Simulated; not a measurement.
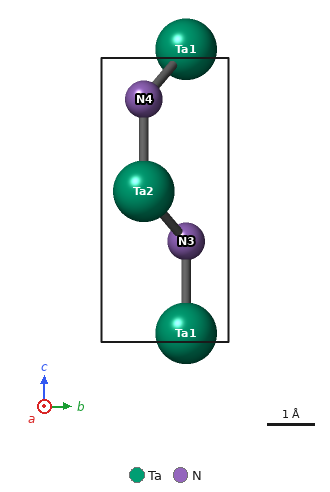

Fig. 1: The input geometry (ball-and-stick view of the cell of the calculation, along the a axis; atoms are numbered from 1 in the order of the input). Near neighbours in the crystal (not all of them lie inside the picture): Ta has 4 N at 1.98 to 2.11 Å; N has 4 Ta at 1.98 to 2.11 Å.

Single-point calculation, with input and output: TaN

- system: TaN (4 atoms in the cell)
- method: DFT, PBE, plane waves, PAW, spin-polarised

The structure derives from an entry of the Crystallography Open Database. Some settings of this run were made unusual or wrong on purpose. Figures and captions count atoms from 1; the log counts them from 0 in places.

Input
```yaml
crystal:
  lattice:
    - [3.1518925601, 0.0, 0.0]
    - [-1.57594628, 2.729619027, 0.0]
    - [0.0, 0.0, 6.1049970098]
  atoms:
    - { symbol: Ta, position: [0.3333333333, 0.6666666667, 0.0305473923] }
    - { symbol: Ta, position: [0.6666666667, 0.3333333333, 0.5305473923] }
    - { symbol: "N", position: [0.3333333333, 0.6666666667, 0.3544526077] }
    - { symbol: "N", position: [0.6666666667, 0.3333333333, 0.8544526077] }
basis:
  ecutwfc: 420
kpoints:
  mp_grid: { grid: [18, 18, 8] }
hamiltonian:
  xc: pbe
scf:
  occupations: { method: gaussian, width: 0.1 }
  max_iter: 60
output:
  forces: true
  eigenvalues: true
  stress: true
magnetization:
  spin_polarized: true
  initial_magnetization: 1
```

Command:
```bash
dft run input.yaml --threads 1 --pin off --max-ram 2560MiB --backend cpu --events-out ev --progress --plain --runs-dir out
```

Log
```
Engine: dft, x86_64-unknown-linux-gnu
Pseudopotentials: kind: paw
Pseudopotential: Ta, paw, valence charge 13, recommended cutoff 420 eV (normal), Ta.paw
Pseudopotential: N, paw, valence charge 5, recommended cutoff 420 eV (normal), N.paw
Functional definition: PBE
  parameter kappa = 0.804
  parameter beta = 0.06672455060314922
  exchange = pbe_x(kappa = kappa, mu = beta*pi^2/3)
  correlation = pbe_c(beta = beta)
Crystal: 4 atoms, lattice volume = 52.524 Å³
Basis set: ecut = 420 eV, 1029 PW (Γ), exchange–correlation on 48×48×90 points (8 copies of the dense FFT grid, shifted against one another)
Bands: 23, of which v1, the nominal top of the filled ones, is band 18 counted from 1 (17 counted from 0)
Symmetry: 12 space group operations
Space group: P63mc (ITA 186), of the structure as read, at distance tolerance 3.7e-5 Å
Magnetic group: BNS 186.203 (UNI 1433), of the structure as read, at distance tolerance 3.7e-5 Å
k-points: 185 of 2592 (time reversal used)
Non-local potential: Ta, projectors of the file, l = 0: 3, l = 1: 2, l = 2: 2, l = 3: 1
Non-local potential: N, projectors of the file, l = 0: 2, l = 1: 2, l = 2: 1
PAW form: soft (Blöchl's): semilocal exchange-correlation on the pseudo side does not see the compensation charge
PAW one-centre angular grid: Ta, 590 points (default); XC on 64 Gauss nodes
PAW one-centre angular grid: N, 110 points (default); XC on 64 Gauss nodes
Initial density: superposition of atomic densities (chi_scale 0.1, normalization cell, long waves kept (reshape's long-wave potential 0.00 eV rms))
Starting moments: Σ|m| = 1 μB on 4 of 4 sites
Initial wavefunctions: pseudopotential atomic-orbital guess
Functional: x = pbe(κ = 0.804, μ = 0.2195149727645171), c = pbe(β = 0.06672455060314922)
iter 1 solved again at ethr=1.67e-3 eV; its pass at ethr=3.10e-3 eV (dr2=6.01e-1 eV) is discarded
SCF iter   1: F=—  HF=-20626.633100 eV  |F-HF|=—  |Δ(HF+E_count)|=         —  Δρ=2.27e-2 (↑2.27e-2 ↓2.20e-2)  dr2=6.02e-1  dr2_m=2.51e-2  M=1.000 μB ∫|m|=1.000 μB  β_m=0.30  ethr=1.67e-3  ⟨swp⟩=1.0  Hψ=48622  notcnv=0
Mixer restart at iter 1: flushing history
preconditioner: auto → Kerker (q_TF=auto, 2.562 Å⁻¹)  [metal: Δε(μ)=0.007 eV  Ē_g=8.930 eV  σ=0.100 eV  W_gap=0.04  n_scr=22 (ndim 8)  ℏωp=22.9 eV  f_vac=0.000  D(μ)=2.86/eV (n_scr^D=36)]
spin=Collinear: Kerker preconditioning applied to the charge; magnetization (m = ρ↑ − ρ↓) channel mixes plain (no charge-response kernel on spin).
SCF iter   2: F=—  HF=-20630.695610 eV  |F-HF|=—  |Δ(HF+E_count)|=         —  Δρ=2.37e-2 (↑1.99e-2 ↓2.37e-2)  dr2=4.67e-1  dr2_m=7.78e-2  M=0.047 μB ∫|m|=0.065 μB  β_m=0.30  ethr=1.67e-3  ⟨swp⟩=1.0  Hψ=8510  notcnv=0
Mixer restart at iter 2: flushing history
SCF iter   3: F=—  HF=-20632.848923 eV  |F-HF|=—  |Δ(HF+E_count)|=    2.15e0  Δρ=1.91e-2 (↑1.52e-2 ↓1.91e-2)  dr2=3.68e-1  dr2_m=3.97e-2  M=0.034 μB ∫|m|=0.048 μB  β_m=0.65  ethr=1.30e-3  ⟨swp⟩=1.0  Hψ=8510  notcnv=0
SCF iter   4: F=—  HF=-20635.512048 eV  |F-HF|=—  |Δ(HF+E_count)|=    2.66e0  Δρ=5.64e-3 (↑5.64e-3 ↓5.40e-3)  dr2=4.07e-2  dr2_m=1.19e-4  M=-0.001 μB ∫|m|=0.005 μB  β_m=0.73  ethr=1.02e-3  ⟨swp⟩=2.6  Hψ=14673  notcnv=0  defer=5
SCF iter   5: F=—  HF=-20635.546625 eV  |F-HF|=—  |Δ(HF+E_count)|=   3.46e-2  Δρ=1.99e-3 (↑1.99e-3 ↓1.88e-3)  dr2=6.84e-3  dr2_m=5.22e-6  M=0.000 μB ∫|m|=0.002 μB  β_m=0.86  ethr=1.13e-4  ⟨swp⟩=1.1  Hψ=11417  notcnv=0  defer=14
SCF iter   6: F=—  HF=-20635.549089 eV  |F-HF|=—  |Δ(HF+E_count)|=   2.46e-3  Δρ=4.47e-4 (↑4.47e-4 ↓4.44e-4)  dr2=4.51e-4  dr2_m=1.99e-7  M=-0.000 μB ∫|m|=0.000 μB  β_m=0.93  ethr=1.90e-5  ⟨swp⟩=2.6  Hψ=11934  notcnv=0  defer=15
SCF iter   7: F=—  HF=-20635.549410 eV  |F-HF|=—  |Δ(HF+E_count)|=   3.21e-4  Δρ=6.95e-5 (↑6.95e-5 ↓6.77e-5)  dr2=1.07e-5  dr2_m=3.03e-8  M=-0.000 μB ∫|m|=0.000 μB  β_m=0.97  ethr=1.25e-6  ⟨swp⟩=2.0  Hψ=12182  notcnv=0  defer=17
SCF iter   8: F=—  HF=-20635.549414 eV  |F-HF|=—  |Δ(HF+E_count)|=   3.73e-6  Δρ=2.24e-5 (↑2.24e-5 ↓2.19e-5)  dr2=9.86e-7  dr2_m=2.16e-10  M=-0.000 μB ∫|m|=0.000 μB  β_m=0.98  ethr=2.99e-8  ⟨swp⟩=2.2  Hψ=12338  notcnv=0  defer=17
SCF iter   9: F=—  HF=-20635.549415 eV  |F-HF|=—  |Δ(HF+E_count)|=   4.17e-7  Δρ=5.93e-6 (↑5.18e-6 ↓5.93e-6)  dr2=7.59e-8  dr2_m=1.14e-10  M=-0.000 μB ∫|m|=0.000 μB  β_m=0.99  ethr=2.74e-9  ⟨swp⟩=2.0  Hψ=12238  notcnv=0  defer=16
SCF iter  10: F=—  HF=-20635.549415 eV  |F-HF|=—  |Δ(HF+E_count)|=   5.54e-8  Δρ=1.52e-6 (↑1.50e-6 ↓1.52e-6)  dr2=6.42e-9  dr2_m=2.11e-12  M=-0.000 μB ∫|m|=0.000 μB  β_m=1.00  ethr=2.11e-10  ⟨swp⟩=2.0  Hψ=12019  notcnv=0  defer=16
SCF iter  11: F=-20635.549415 eV  HF=-20635.549415 eV  |F-HF|=2.69e-10  |Δ(HF+E_count)|=   2.74e-9  Δρ=3.92e-7 (↑3.92e-7 ↓3.67e-7)  dr2=4.02e-10  dr2_m=1.45e-13  M=-0.000 μB ∫|m|=0.000 μB  ethr=1.78e-11  ⟨swp⟩=5.3  Hψ=30431  notcnv=0
SCF 1 converged in 11 iterations: F = -20635.549415 eV  dr2 = 4.02e-10
  greatest PAW one-centre occupation: 0.999 electrons in one spin orbital (limit 2), on the Ta atom at site 1 (counted from 0), in its partial waves of l = 0
```

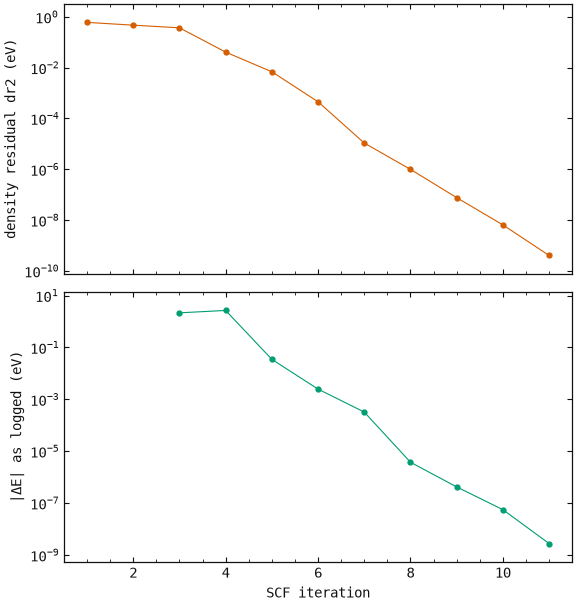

Fig. 2: Convergence of the self-consistent field: density residual dr2 and size of the energy change against the SCF iteration. The residual falls at every step.

```
WARN: the starting moments were not kept: the SCF closed with an absolute magnetisation of 4.0e-7 μB, where they sum to 1 μB in size (4 sites). That is at most 0.1 of that sum. Measured as dr2_m measures the in/out step, that magnetisation stands 2.1e-14 eV from none, at or under the dr2_threshold of 1.0e-7 eV: it is no larger than a step whose dr2_m would equal this threshold. The system may hold no moment; this SCF shows only that its start led to no more than that. To try another start: raise the starting moments (crystal.atoms[].spin, magnetization.per_species, magnetization.initial_magnetization, or on a non-collinear deck that types none of these the spinor_matrix: blocks that start its atoms; where the total moment is fixed, keep their sum and leave initial_magnetization as it is; typed ones take the place of any that the run laid by itself, positive ones on a crystal's lanthanoids without a Hubbard term where scf.initial_density.shell_occupations: [] is typed) or, if the notice of its spin-set hold's release reads "site moments contracting" or "site moments show no strong build", lengthen the hold (scf.mixing.spin_hold: { on: { confirm: 4 } }). Each may lead to a state that holds a moment. A second SCF, from the converged charge density, with the starting moments and any scf.initial_density.shell_occupations laid on it anew, would have followed, and was not run: the deck does not ask for one (magnetization.retry_lost_moments is false, the default). To let it run, set magnetization.retry_lost_moments: true and run the deck again, where that key's refused combinations let it; where memory then withholds it, that run's warning says so.
SCF converged after 11 iterations
Magnetization: -0.0000 μB (18.0000 up, 18.0000 down)
Absolute magnetization: 0.0000 μB (∫|ρ↑−ρ↓|, with the PAW one-centre terms)
Spin contamination: 0.0000 ħ² per cell (⟨S²⟩ above its minimum at these occupations)
Per-site moments (μB) at R_I (Å): [(-2.3647302390648704e-8, 0.8156941532336952), (-2.3647302450086974e-8, 0.8156941532336952), (6.997561971590708e-8, 0.8156941532336952), (6.99756196098544e-8, 0.8156941532336952)]
Free energy (F): -20635.549415 eV
Harris-Foulkes:  -20635.549415 eV  (|F-HF|=2.69e-10)
Internal energy: -20635.545607 eV  (E = F + TS)
E sigma→0 (E₀):  -20635.547511 eV
Entropy (-TS):   -0.003808 eV (-0.952 meV/atom)
Fermi energy:    16.284857 eV
--- Per-component energies (eV) ---
  E_band       = -247.389302
  E_kinetic    = 992.432307
  E_local      = -1656.096649  (includes V_loc(G=0)·N_el)
  E_nonlocal   = 120.508419
  E_hartree    = 560.262986
  E_xc         = -556.427272
  E_vxc        = -559.976941  (∫ρ·V_xc dr)
  E_paw        = -17048.133934  (= ΣΔE_a)
  E_vpaw       = -264.782957  (= ΣTr[D̂ρ^β])
  E_aug_tail   = 0.000467  (compensation charges beyond the density's cutoff)
  E_ewald      = -3048.091931
  E_smearing   = -0.003808  (= −TS)
  E_closure    = 0.000000  (closes the sum)
  Σ components = -20635.549415   (vs F -20635.549415, Δ=0.00e0)
--- Forces (eV/Å), atoms counted from 1 ---
  atom   1  Ta     0.00000000     0.00000000    -0.00338183
  atom   2  Ta     0.00000000    -0.00000000    -0.00338183
  atom   3  N     -0.00000000    -0.00000000     0.00339105
  atom   4  N      0.00000000     0.00000000     0.00339105
  max |Σ_I F_I| component: 1.84e-5 eV/Å
--- Stress (GPa, compression-positive) ---
       -0.012660      -0.000000       0.000000
       -0.000000      -0.012660      -0.000000
        0.000000       0.000000      -0.020048
  P = ⅓ Tr σ = -0.0151 GPa (-0.151 kbar)
--- Band table (eV; the first three rows and the last of 370) ---
  k-point 0 ↑: bands = ["-52.4030", "-52.3932", "-19.2921", "-18.9624", "-18.7138", "-18.7138", "-18.6860", "-18.6860", "-0.6463", "0.8698", "9.0121", "9.3598", "10.9584", "10.9584", "11.8146", "11.8146", "15.4266", "15.5845", "16.4354", "16.4354", "18.4614", "18.4614", "19.0342"]
  k-point 1 ↑: bands = ["-52.4026", "-52.3936", "-19.2800", "-18.9754", "-18.7128", "-18.7128", "-18.6871", "-18.6871", "-0.5905", "0.8108", "8.9845", "9.3123", "10.9847", "10.9847", "11.7735", "11.7735", "15.5374", "15.7355", "16.4926", "16.4926", "18.2979", "18.2979", "19.2362"]
  k-point 2 ↑: bands = ["-52.4015", "-52.3946", "-19.2453", "-19.0122", "-18.7098", "-18.7098", "-18.6901", "-18.6901", "-0.4307", "0.6430", "8.9309", "9.1932", "11.0617", "11.0617", "11.6613", "11.6613", "15.8312", "16.0991", "16.6594", "16.6594", "17.9832", "17.9832", "19.6697"]
  k-point 184 ↓: bands = ["-52.3640", "-52.3640", "-19.1529", "-19.1529", "-19.0358", "-19.0358", "-18.9769", "-18.9769", "0.9347", "0.9347", "9.9037", "9.9037", "9.9075", "9.9075", "11.8978", "11.8978", "15.3326", "15.3326", "16.7924", "16.7924", "19.4281", "19.4281", "19.9802"]
```

Outcome

| quantity | value |
| --- | --- |
| outcome | converged |
| space group (tolerance 0.01 Å) | P6₃mc (186) |
| electrons treated | 36 |
| free energy | −20635.5494 eV |
| Fermi energy | 16.285 eV |
| gap on the k-point mesh | none (metallic) |
| net moment of the cell | 0.00 μB |
| integrated absolute moment | 0.00 μB |
| pressure | −0.02 GPa |
| largest force (length of the vector) | 0.003 eV/Å |
| hardware | 1 thread of AMD EPYC (Zen 3), 32 GiB of memory available, shared host |
| wall time | 35 s |
| peak memory | 0.7 GiB |

Notes

The input was spoiled on purpose: a spin that needn't suit the system (`magnetization`). It hardly changed the energy here: the run converged to that of the sound run within 1 meV per atom. Warnings of the run: starting moments were lost or changed.
